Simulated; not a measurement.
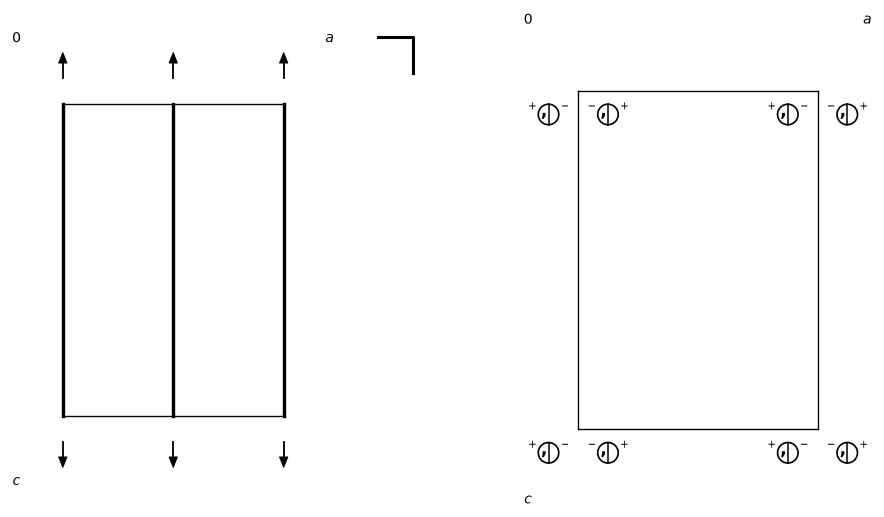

Symmetry elements (left) and general positions (right) of a space group, projected down b, computed from the operations of a computed or model structure of composition AlGaN2.

Symbols follow the International Tables: origin at the upper left, the third axis towards the viewer; heavy, dashed, dotted, dash-dotted and dash-dot-dot lines are mirror, in-plane glide, out-of-plane glide, diagonal (n; with arrows d) and double (e) glide planes seen edge on; arrows at the rim are 2 (full head) and 2₁ (half head) axes in the plane; the corner sign is a plane parallel to the page; fractions are heights. Handed screw axes carry their printed symbol instead of tails.

A circle is a general position, a comma marks the mirror image, + and − with a fraction give the height (along the projection axis: ½+ is ½ plus the coordinate, − is its negative), and a split circle stands for two positions above each other.

Which space group is it?

Answer. No. 25, Pmm2; primitive orthorhombic, point group mm2, 4 general positions a cell.

List the elements shown.

Answer. mirror planes normal to a, at x = 0, 1/2; a mirror plane normal to b at height 0; 2 axes along c at height 0. Heights repeat every half period.

Write the general positions (in any order).

Answer. x, y, z; −x, −y, z; −x, y, z; x, −y, z

Run time: a run of the PBE cell relaxation behind this (12 atoms in its input) took 25 s of wall time on 4 threads of Intel Xeon 6975P-C (Granite Rapids), with a peak memory of 0.71 GiB. Command: `dft run input.yaml --threads 4 --pin off --max-ram 12288MiB --backend cpu --events-out ev --progress --plain --runs-dir out`. The host was shared, so the time is rough. The program was a development build.
